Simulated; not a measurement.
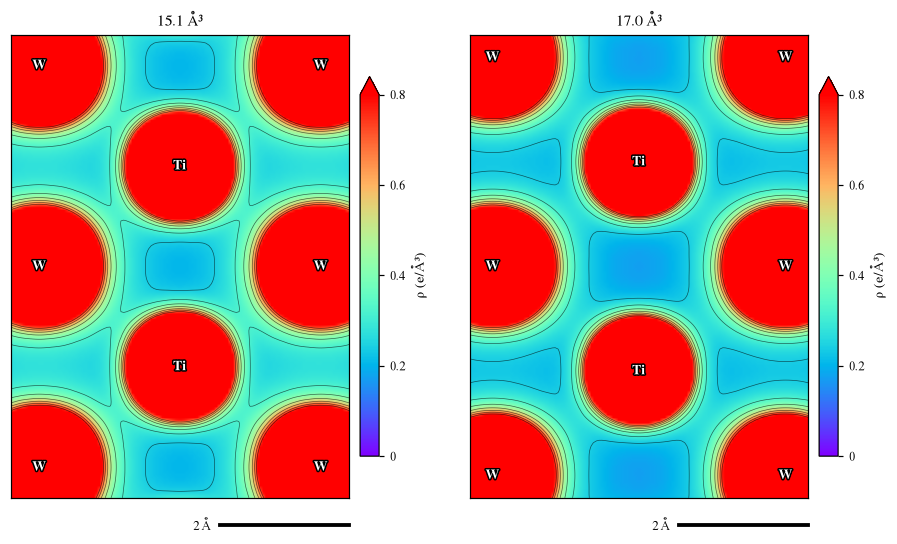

TiW. The valence electron density of cells scaled evenly to different volumes (given per atom above each panel), on the (11̄0) plane of each (indices in the axes of the cell below), at one length scale and on one colour scale.

A structure from a database of computed crystals, not necessarily the ambient phase.

Computed with an electronic-structure code, Kohn-Sham DFT of a periodic cell, LDA, built-in PAW.

The largest cell:

```cif
data_structure
_symmetry_space_group_name_H-M 'P 1'
_symmetry_Int_Tables_number 1
_cell_length_a 2.8152
_cell_length_b 2.8152
_cell_length_c 4.5557
_cell_angle_alpha 90.000
_cell_angle_beta 90.000
_cell_angle_gamma 109.490
_cell_volume 34.04
loop_
_atom_site_label
_atom_site_type_symbol
_atom_site_fract_x
_atom_site_fract_y
_atom_site_fract_z
_atom_site_occupancy
W1 W 0.50000 0.50000 0.50000 1
Ti1 Ti 0.00000 0.00000 0.00000 1
```

| volume (Å³/atom) | Ti–W contact in the plane (Å) | ρ at its midpoint (e/Å³) | pressure (GPa) | 
| --- | --- | --- | --- |
| 15.09 | 2.688 | 0.342 | 2.0 | 
| 16.70 | 2.780 | ? | ? | 
| 17.02 | 2.798 | 0.292 | −19.7 | 

Q: Estimate the missing row, and compare with the calculation.

A: Over the known rows ln ρ falls by 1.44 per Å of Ti–W distance (the line through the two), which gives 0.300 e/Å³ at 2.780 Å; the calculation gives 0.299 e/Å³. For the pressure, a straight line in volume between the neighbouring rows gives −16.1 GPa; the calculation gives −17.0, lower because pressure rises ever faster on compression.

Run times: 3 timed runs behind this (LDA single point; inputs of 2 atoms) needed 2.6 to 2.9 s of wall time each, on 2 threads of Arm Neoverse V1. Launch command: `dft run input.yaml --threads 2 --pin off --max-ram 5632MiB --backend cpu --events-out ev --progress --plain --runs-dir out`. The hosts were shared, so the times are rough. The program was a development build.
